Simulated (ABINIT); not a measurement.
Geometry relaxation of TaF₃ (part 1 of 3)

TaF₃ (Pm-3m, 4 atoms in the cell), computed with Kohn-Sham DFT of a periodic cell, LDA, PseudoDojo NC SR LDA v0.4.1 standard, no spin polarisation (ABINIT 10.8.3).

The structure derives from an entry of the Crystallography Open Database.

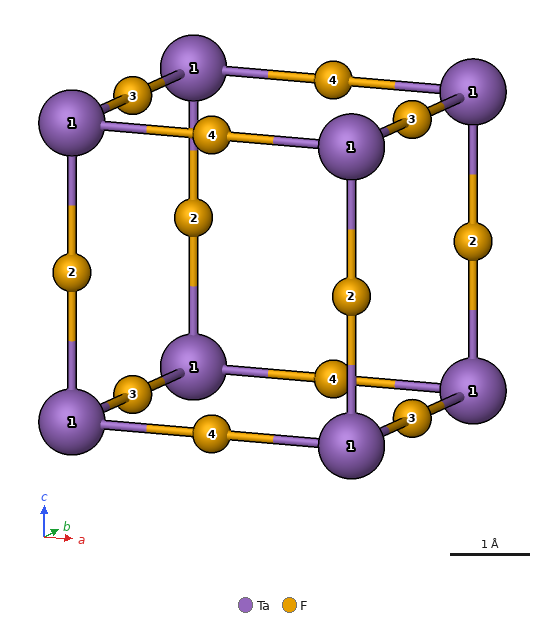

Figure 1. The input geometry (ball-and-stick view of the cell of the calculation, seen slightly off an axis; atoms are numbered from 1 in the order of the input). Near neighbours in the crystal (not all of them lie inside the picture): Ta has 6 F at 1.95 Å; F has 2 Ta at 1.95 Å.

**The input**
```
# Pseudopotentials
pp_dirpath "./"
pseudos "Ta.upf, F.upf"

# Structure
acell 3*1.0
rprim
     7.3721995574     0.0000000000     0.0000000000
     0.0000000000     7.3721995574     0.0000000000
     0.0000000000     0.0000000000     7.3721995574
ntypat 2
znucl 73 9
natom 4
typat 1 2 2 2
chkprim 0
chksymtnons 0
tolsym 1.0e-6
xred
            0.0            0.0            0.0
            0.0            0.0            1/2
            0.0            1/2            0.0
            1/2            0.0            0.0

# Plane-wave basis
ecut 1142.878222 eV
ecutsm 0.5

# k points
kptopt 1
ngkpt 5 5 5
nshiftk 1
shiftk 0.0 0.0 0.0

# Exchange and correlation
ixc 7

# Bands and occupations
nband 21
occopt 3
tsmear 0.05 eV

# SCF cycle
nstep 80
tolvrs 1.0e-12

# Output
iomode 3
prteig 0
prtebands 0
prtwf 0
prtden 0

# Relaxation
ionmov 2
optcell 2
ntime 50
tolmxf 2.0e-5
dilatmx 1.08
```

Launch command:
```bash
abinit run.abi > log 2>&1
```

**The program's output**
```
.Version 10.8.3 of ABINIT
 Symmetries : space group Pm -3 m (#221); Bravais cP (primitive cubic)
================================================================================
 Values of the parameters that define the memory need of the present run
     intxc =       0    ionmov =       2      iscf =       7    lmnmax =       8
     lnmax =       8     mgfft =      48  mpssoang =       4    mqgrid =    3001
     natom =       4  nloc_mem =       1    nspden =       1   nspinor =       1
    nsppol =       1      nsym =      48    n1xccc =    2501    ntypat =       2
    occopt =       3   xclevel =       1
       mpw =        6583          nfft =      110592          nkpt =          10
================================================================================
================================================================================

--------------------------------------------------------------------------------
------------- Echo of variables that govern the present computation ------------
--------------------------------------------------------------------------------
 -outvars: echo values of preprocessed input variables --------
            acell      1.0000000000E+00  1.0000000000E+00  1.0000000000E+00 Bohr
              amu      1.80947900E+02  1.89984032E+01
          chkprim           0
      chksymtnons           0
          dilatmx      1.08000000E+00
             ecut      4.20000000E+01 Hartree
           ecutsm      5.00000000E-01 Hartree
           ionmov           2
              ixc           7
         kptrlatt        5    0    0      0    5    0      0    0    5
          kptrlen      3.68609978E+01
            natom           4
            nband          21
            ngfft          48      48      48
             nkpt          10
            nstep          80
             nsym          48
            ntime          50
           ntypat           2
           occopt           3
          optcell           2
           prtden           0
        prtebands           0
           prteig           0
            prtwf           0
            rprim      7.3721995574E+00  0.0000000000E+00  0.0000000000E+00
                       0.0000000000E+00  7.3721995574E+00  0.0000000000E+00
                       0.0000000000E+00  0.0000000000E+00  7.3721995574E+00
          spgroup         221
           tolmxf      2.00000000E-05
           tolsym      1.00000000E-06
           tolvrs      1.00000000E-12
           tsmear      1.83746611E-03 Hartree
            typat      1  2  2  2
           xangst      0.0000000000E+00  0.0000000000E+00  0.0000000000E+00
                       0.0000000000E+00  0.0000000000E+00  1.9505999987E+00
                       0.0000000000E+00  1.9505999987E+00  0.0000000000E+00
                       1.9505999987E+00  0.0000000000E+00  0.0000000000E+00
            xcart      0.0000000000E+00  0.0000000000E+00  0.0000000000E+00
                       0.0000000000E+00  0.0000000000E+00  3.6860997787E+00
                       0.0000000000E+00  3.6860997787E+00  0.0000000000E+00
                       3.6860997787E+00  0.0000000000E+00  0.0000000000E+00
             xred      0.0000000000E+00  0.0000000000E+00  0.0000000000E+00
                       0.0000000000E+00  0.0000000000E+00  5.0000000000E-01
                       0.0000000000E+00  5.0000000000E-01  0.0000000000E+00
                       5.0000000000E-01  0.0000000000E+00  0.0000000000E+00
            znucl       73.00000    9.00000

================================================================================

 chkinp: Checking input parameters for consistency.

================================================================================
== DATASET  1 ==================================================================

--- !DatasetInfo
iteration_state: {dtset: 1, }
dimensions: {natom: 4, nkpt: 10, mband: 21, nsppol: 1, nspinor: 1, nspden: 1, mpw: 6583, }
cutoff_energies: {ecut:  42.0, pawecutdg:  -1.0, }
electrons: {nelect:   3.40000000E+01, charge:   0.00000000E+00, occopt:   3.00000000E+00, tsmear:   1.83746611E-03, }
meta: {optdriver: 0, ionmov: 2, optcell: 2, iscf: 7, paral_kgb: 0, }
...

 Exchange-correlation functional for the present dataset will be:
  LDA: Perdew-Wang 92 LSD fit to Ceperley-Alder data - ixc=7
  J.P.Perdew and Y.Wang, PRB 45, 13244 (1992)

 Real(R)+Recip(G) space primitive vectors, cartesian coordinates (Bohr,Bohr^-1):
 R(1)=  7.3721996  0.0000000  0.0000000  G(1)=  0.1356447  0.0000000  0.0000000
 R(2)=  0.0000000  7.3721996  0.0000000  G(2)=  0.0000000  0.1356447  0.0000000
 R(3)=  0.0000000  0.0000000  7.3721996  G(3)=  0.0000000  0.0000000  0.1356447
 Unit cell volume ucvol=  4.0067408E+02 bohr^3
 Angles (23,13,12)=  9.00000000E+01  9.00000000E+01  9.00000000E+01 degrees

 getcut: wavevector=  0.0000  0.0000  0.0000  ngfft=  48  48  48
         ecut(hartree)=     48.989   => boxcut(ratio)=   2.06648

--- Pseudopotential description ------------------------------------------------
- pspini: atom type   1  psp file is ./Ta.upf
  73.00000  13.00000  180309                  znucl, zion, pspdat
12 -1012 3 -1 1432                            pspcod,pspxc,lmax,lloc,mmax
     nproj     2     2     2     2

- pspini: atom type   2  psp file is ./F.upf
   9.00000   7.00000  201202                  znucl, zion, pspdat
12 -1012 2 -1 824                             pspcod,pspxc,lmax,lloc,mmax
     nproj     2     2     1     0

   1.24066918E+03                                ecore*ucvol(ha*bohr**3)
--------------------------------------------------------------------------------

================================================================================

=== [ionmov= 2] Broyden-Fletcher-Goldfarb-Shanno method (forces)
================================================================================

--- Iteration: ( 1/50) Internal Cycle: (1/1)
--------------------------------------------------------------------------------

---SELF-CONSISTENT-FIELD CONVERGENCE--------------------------------------------

--- !BeginCycle
iteration_state: {dtset: 1, itime: 1, icycle: 1, }
solver: {iscf: 7, nstep: 80, nline: 4, wfoptalg: 0, }
tolerances: {tolvrs: 1.00E-12, }
...

     iter   Etot(hartree)      deltaE(h)  residm     vres2
 ETOT  1  -138.76321975996    -1.388E+02 2.045E-01 2.914E+02
 ETOT  2  -138.86866962519    -1.054E-01 1.307E-02 3.981E+02
 ETOT  3  -138.98911006680    -1.204E-01 3.216E-03 2.818E+00
 ETOT  4  -138.98950514782    -3.951E-04 2.929E-03 3.716E-01
 ETOT  5  -138.98957571117    -7.056E-05 1.038E-03 3.107E-02
 ETOT  6  -138.98957621627    -5.051E-07 1.306E-03 1.474E-02
 ETOT  7  -138.98957645246    -2.362E-07 3.635E-04 1.426E-03
 ETOT  8  -138.98957652769    -7.523E-08 4.360E-04 3.547E-06
 ETOT  9  -138.98957652814    -4.444E-10 1.115E-04 3.914E-06
 ETOT 10  -138.98957652840    -2.622E-10 1.308E-04 9.793E-09
 ETOT 11  -138.98957652839     1.131E-11 4.954E-05 1.915E-11
 ETOT 12  -138.98957652841    -1.762E-11 5.468E-05 2.962E-12
 ETOT 13  -138.98957652840     2.814E-12 2.885E-05 1.730E-14

 At SCF step   13       vres2   =  1.73E-14 < tolvrs=  1.00E-12 =>converged.

 Cartesian components of stress tensor (hartree/bohr^3)
  sigma(1 1)= -4.49487832E-04  sigma(3 2)=  0.00000000E+00
  sigma(2 2)= -4.49487832E-04  sigma(3 1)=  0.00000000E+00
  sigma(3 3)= -4.49487832E-04  sigma(2 1)=  0.00000000E+00

--- !ResultsGS
iteration_state: {dtset: 1, itime: 1, icycle: 1, }
comment   : Summary of ground state results
lattice_vectors:
- [  7.3721996,   0.0000000,   0.0000000, ]
- [  0.0000000,   7.3721996,   0.0000000, ]
- [  0.0000000,   0.0000000,   7.3721996, ]
lattice_lengths: [   7.37220,    7.37220,    7.37220, ]
lattice_angles: [ 90.000,  90.000,  90.000, ] # degrees, (23, 13, 12)
lattice_volume:   4.0067408E+02
convergence: {deltae:  2.814E-12, res2:  1.730E-14, residm:  2.885E-05, diffor: null, }
etotal    :  -1.38989577E+02
entropy   :   0.00000000E+00
fermie    :   2.61162027E-01
cartesian_stress_tensor: # hartree/bohr^3
- [ -4.49487832E-04,   0.00000000E+00,   0.00000000E+00, ]
- [  0.00000000E+00,  -4.49487832E-04,   0.00000000E+00, ]
- [  0.00000000E+00,   0.00000000E+00,  -4.49487832E-04, ]
pressure_GPa:   1.3224E+01
xred      :
- [  0.0000E+00,   0.0000E+00,   0.0000E+00, Ta]
- [  0.0000E+00,   0.0000E+00,   5.0000E-01,  F]
- [  0.0000E+00,   5.0000E-01,   0.0000E+00,  F]
- [  5.0000E-01,   0.0000E+00,   0.0000E+00,  F]
cartesian_forces: # hartree/bohr
- [ -0.00000000E+00,  -0.00000000E+00,  -0.00000000E+00, ]
- [ -0.00000000E+00,  -0.00000000E+00,  -0.00000000E+00, ]
- [ -0.00000000E+00,  -0.00000000E+00,  -0.00000000E+00, ]
- [ -0.00000000E+00,  -0.00000000E+00,  -0.00000000E+00, ]
force_length_stats: {min:   0.00000000E+00, max:   0.00000000E+00, mean:   0.00000000E+00, }
...

 Integrated electronic density in atomic spheres:
 ------------------------------------------------
 Atom  Sphere_radius  Integrated_density
    1        2.00000          9.38173408
    2        2.00000          7.20204342
    3        2.00000          7.20204342
    4        2.00000          7.20204342

---OUTPUT-----------------------------------------------------------------------

 Cartesian coordinates (xcart) [bohr]
  0.00000000000000E+00  0.00000000000000E+00  0.00000000000000E+00
  0.00000000000000E+00  0.00000000000000E+00  3.68609977870000E+00
  0.00000000000000E+00  3.68609977870000E+00  0.00000000000000E+00
  3.68609977870000E+00  0.00000000000000E+00  0.00000000000000E+00
 Reduced coordinates (xred)
  0.00000000000000E+00  0.00000000000000E+00  0.00000000000000E+00
  0.00000000000000E+00  0.00000000000000E+00  5.00000000000000E-01
  0.00000000000000E+00  5.00000000000000E-01  0.00000000000000E+00
  5.00000000000000E-01  0.00000000000000E+00  0.00000000000000E+00
 Cartesian forces (fcart) [Ha/bohr]; max,rms= 0.00000E+00 0.00000E+00 (free atoms)
 -0.00000000000000E+00 -0.00000000000000E+00 -0.00000000000000E+00
 -0.00000000000000E+00 -0.00000000000000E+00 -0.00000000000000E+00
 -0.00000000000000E+00 -0.00000000000000E+00 -0.00000000000000E+00
 -0.00000000000000E+00 -0.00000000000000E+00 -0.00000000000000E+00
 Gradient of E wrt nuclear positions in reduced coordinates (gred)
  0.00000000000000E+00  0.00000000000000E+00  0.00000000000000E+00
  0.00000000000000E+00  0.00000000000000E+00  0.00000000000000E+00
  0.00000000000000E+00  0.00000000000000E+00  0.00000000000000E+00
  0.00000000000000E+00  0.00000000000000E+00  0.00000000000000E+00
 Scale of Primitive Cell (acell) [bohr]
  1.00000000000000E+00  1.00000000000000E+00  1.00000000000000E+00
 Real space primitive translations (rprimd) [bohr]
  7.37219955740000E+00  0.00000000000000E+00  0.00000000000000E+00
  0.00000000000000E+00  7.37219955740000E+00  0.00000000000000E+00
  0.00000000000000E+00  0.00000000000000E+00  7.37219955740000E+00
 Unitary Cell Volume (ucvol) [Bohr^3]=  4.00674079398008E+02
 Angles (23,13,12)= [degrees]
  9.00000000000000E+01  9.00000000000000E+01  9.00000000000000E+01
 Lengths [Bohr]
  7.37219955740000E+00  7.37219955740000E+00  7.37219955740000E+00
 Stress tensor in cartesian coordinates (strten) [Ha/bohr^3]
 -4.49487832006249E-04  0.00000000000000E+00  0.00000000000000E+00
  0.00000000000000E+00 -4.49487832006244E-04  0.00000000000000E+00
  0.00000000000000E+00  0.00000000000000E+00 -4.49487832006242E-04
 Total energy (etotal) [Ha]= -1.38989576528405E+02

--- Iteration: ( 2/50) Internal Cycle: (1/1)
--------------------------------------------------------------------------------

---SELF-CONSISTENT-FIELD CONVERGENCE--------------------------------------------

--- !BeginCycle
iteration_state: {dtset: 1, itime: 2, icycle: 1, }
solver: {iscf: 7, nstep: 80, nline: 4, wfoptalg: 0, }
tolerances: {tolvrs: 1.00E-12, }
...

     iter   Etot(hartree)      deltaE(h)  residm     vres2
 ETOT  1  -138.84366668783    -1.388E+02 5.099E-03 1.374E+03
 ETOT  2  -138.95855947756    -1.149E-01 2.585E-03 1.080E+02
 ETOT  3  -138.97865255009    -2.009E-02 1.814E-03 7.109E+01
 ETOT  4  -138.99468341180    -1.603E-02 4.707E-04 4.623E+00
 ETOT  5  -138.99499349073    -3.101E-04 2.238E-03 5.296E-01
 ETOT  6  -138.99500275495    -9.264E-06 6.495E-04 3.890E-02
 ETOT  7  -138.99500385101    -1.096E-06 1.409E-03 2.439E-04
 ETOT  8  -138.99500388410    -3.308E-08 2.517E-04 4.778E-06
 ETOT  9  -138.99500388433    -2.313E-10 3.610E-04 3.104E-08
 ETOT 10  -138.99500388433     4.832E-13 6.886E-05 2.023E-10
 ETOT 11  -138.99500388433    -6.054E-12 8.638E-05 3.247E-11
 ETOT 12  -138.99500388434    -3.979E-12 1.579E-05 1.500E-12
 ETOT 13  -138.99500388432     1.290E-11 2.170E-05 2.979E-13

 At SCF step   13       vres2   =  2.98E-13 < tolvrs=  1.00E-12 =>converged.

 Cartesian components of stress tensor (hartree/bohr^3)
  sigma(1 1)= -2.18972238E-04  sigma(3 2)=  0.00000000E+00
  sigma(2 2)= -2.18972238E-04  sigma(3 1)=  0.00000000E+00
  sigma(3 3)= -2.18972238E-04  sigma(2 1)=  0.00000000E+00
```

Time and hardware: a run of the LDA cell relaxation behind this (4 atoms in its input) needed 3.6 min (wall time) on one thread of Arm Neoverse V2. The host was shared, so the time is rough.
